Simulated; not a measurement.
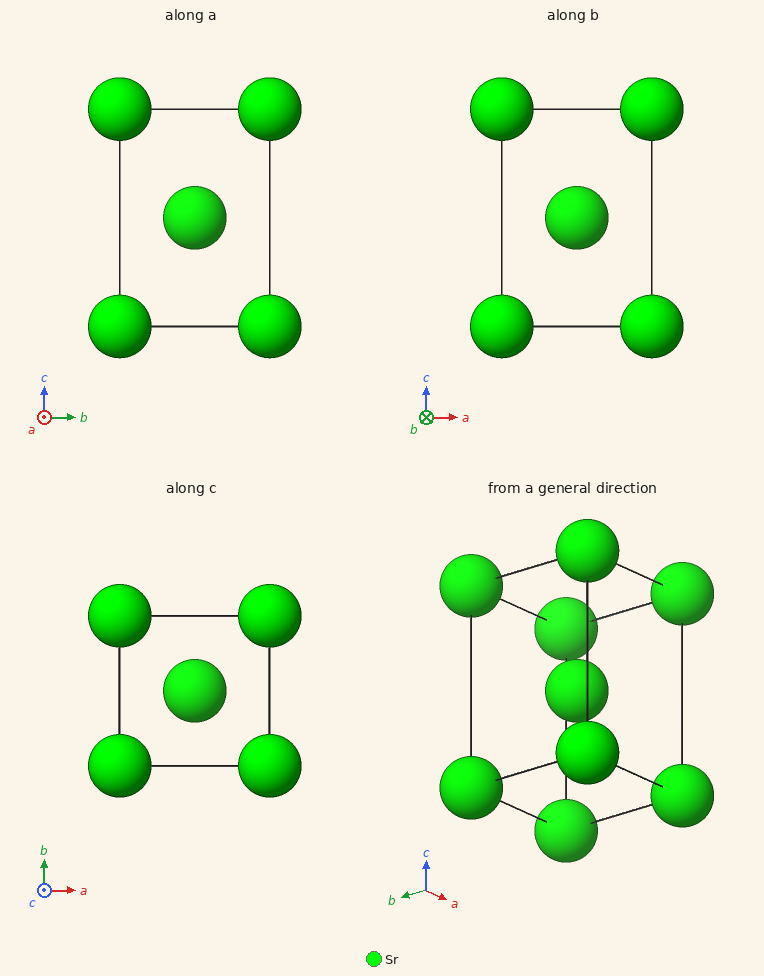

Spheres-only representation of a periodic structure, projected along the a axis, along the b axis, along the c axis and from a general direction. Lines trace the edges of the conventional unit cell.

Give the number of atoms in the outlined cell.

2 (strontium), counting shared atoms by their share.

What are the crystal system and the lattice centring?

Body-centred tetragonal.

Which of the 230 space groups is it?

I4/mmm (No. 139), with Sr on 2a.

The initial geometry was a structure as deposited in the Crystallography Open Database. The cell was then strained or its atoms displaced on purpose. The program was used for an electronic-structure calculation on it.

Time and hardware: the PBE single point behind this took 9.9 s on one thread of Arm Neoverse V1, with a peak memory of 0.4 GiB. The host was shared with other jobs. The program was a development build.
